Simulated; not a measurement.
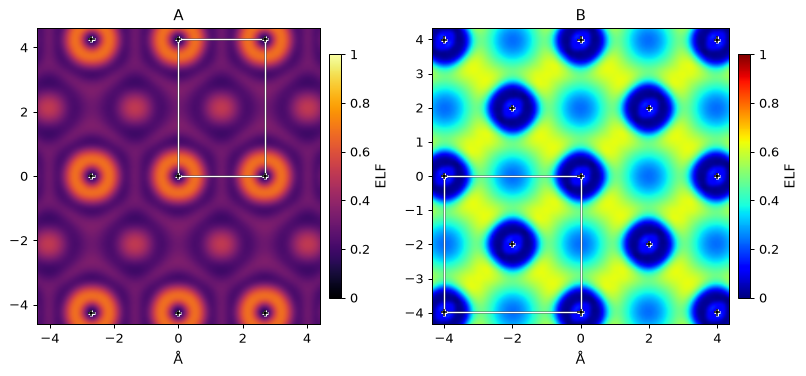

The ELF of 2 systems, each on a plane through atoms (crosses mark nuclei in the plane).

Computed with an electronic-structure code, DFT r2SCAN, scalar-relativistic, plane waves, PAW.

System 1: Ru, the (100) plane of the conventional cell. Space group P6₃/mmc; a cell that goes back to a database of computed crystals (as listed there, or changed since), not necessarily the ambient phase; computed without spin polarisation.

```
Ru
1.0
     2.70246    0.00000    0.00000
    -1.35123    2.34040    0.00000
     0.00000    0.00000    4.26584
Ru
2
Direct
  0.33333 0.66667 0.25000
  0.66667 0.33333 0.75000
```

System 2: Al, the (100) plane of the conventional cell. Space group Fm-3m; a cell that goes back to a database of computed crystals (as listed there, or changed since), not necessarily the ambient phase; computed without spin polarisation.

```
Al
1.0
     3.99268    0.00000    0.00000
     0.00000    3.99268    0.00000
     0.00000    0.00000    3.99268
Al
4
Direct
  0.00000 0.00000 0.00000
  0.50000 0.50000 0.00000
  0.50000 0.00000 0.50000
  0.00000 0.50000 0.50000
```

Question: Which map belongs to which system?

Answer: Panel A is system 1, Ru: the plane holds Ru. Ru–Ru (2.70 Å): the ELF is about 0.30 at the midpoint. Panel B is system 2, Al: the plane holds Al. Al–Al (2.82 Å): the ELF peaks at about 0.65 between the atoms.

Timing: of two timed runs behind this (r2SCAN cell relaxation), the shorter took 17 s of wall time and the longer 53 s, on one thread of Arm Neoverse V1 or Arm Neoverse V2. Launch command: `dft run input.yaml --threads 1 --pin off --max-ram 2560MiB --backend cpu --events-out ev --progress --plain --runs-dir out`. The hosts were shared with other jobs. The program was a development build.
